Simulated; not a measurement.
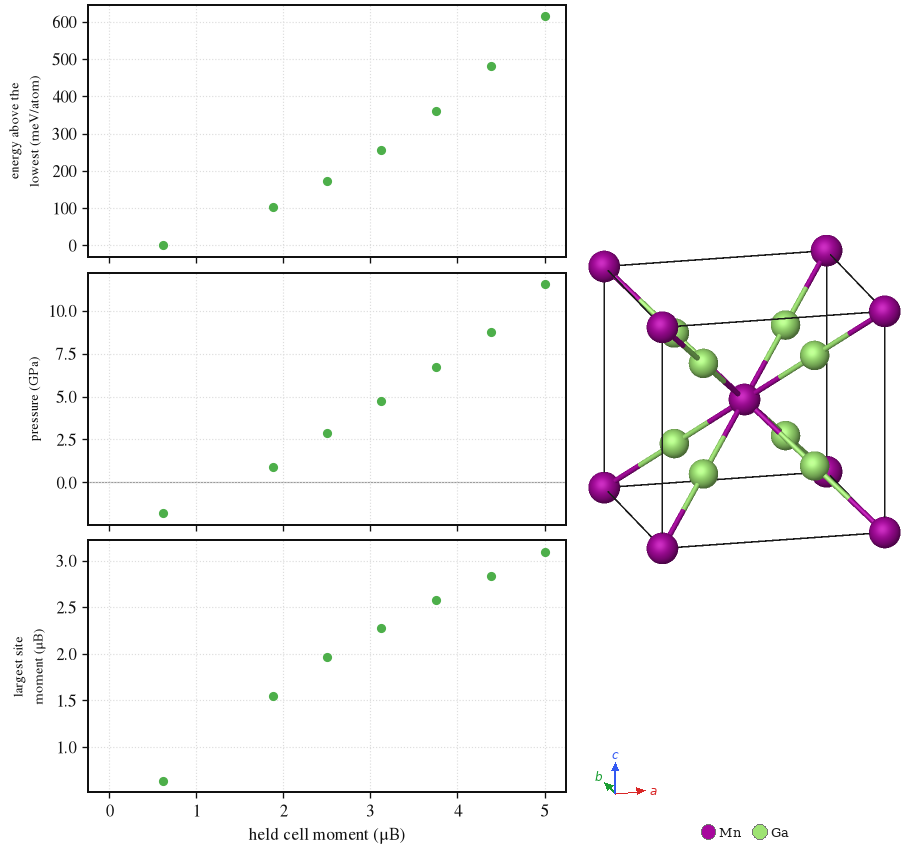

The figure shows the energy above the lowest, pressure and largest site moment against held cell moment for MnGa₄, space group Im-3m (No. 229). The conventional cell is drawn beside the plot.

Structure:
```cif
data_structure
_symmetry_space_group_name_H-M 'P 1'
_symmetry_Int_Tables_number 1
_cell_length_a 4.8010
_cell_length_b 4.8010
_cell_length_c 4.8010
_cell_angle_alpha 109.471
_cell_angle_beta 109.471
_cell_angle_gamma 109.471
_cell_volume 85.19
loop_
_atom_site_label
_atom_site_type_symbol
_atom_site_fract_x
_atom_site_fract_y
_atom_site_fract_z
_atom_site_occupancy
Mn1 Mn 0.00000 0.00000 0.00000 1
Ga1 Ga 0.00000 0.00000 0.50000 1
Ga2 Ga 0.00000 0.50000 0.00000 1
Ga3 Ga 0.50000 0.00000 0.00000 1
Ga4 Ga 0.50000 0.50000 0.50000 1
```

How it was computed, with an electronic-structure code: fixed-spin-moment curve at fixed atoms: the total collinear moment of the cell is held, energies count from the lowest point of the curve, pressure is positive in compression; plane-wave DFT of a periodic cell. Level: PBEsol, collinear spin.

- cell charge: 0 e
- exact exchange fraction: 0
- potentials: PAW default
- wave cutoff: 420 eV
- k mesh: 10x10x10
- k shift: none
- occupation rule: Gaussian
- occupation width: 0.1 eV

The points at held cell moment 0.00 μB and 1.25 μB are left out of the plot. What values does the calculation give there?

```
held cell moment (μB)  energy above the lowest (meV/atom)  pressure (GPa)  largest site moment (μB)
                 0.00                                   5            -2.1                     0.000
                 1.25                                  36            -0.8                     1.062
```

Note: one run started without moments.

Cost: 9 timed runs behind this (PBEsol single point; inputs of 5 atoms) needed 15 to 34 s of wall time each (median 28 s), on one thread of Intel Xeon Platinum 8375C (Ice Lake). Launch command: `dft run input.yaml --threads 1 --pin off --max-ram 2560MiB --backend cpu --events-out ev --progress --plain --runs-dir out`. The hosts were shared with other jobs. The program was a development build.
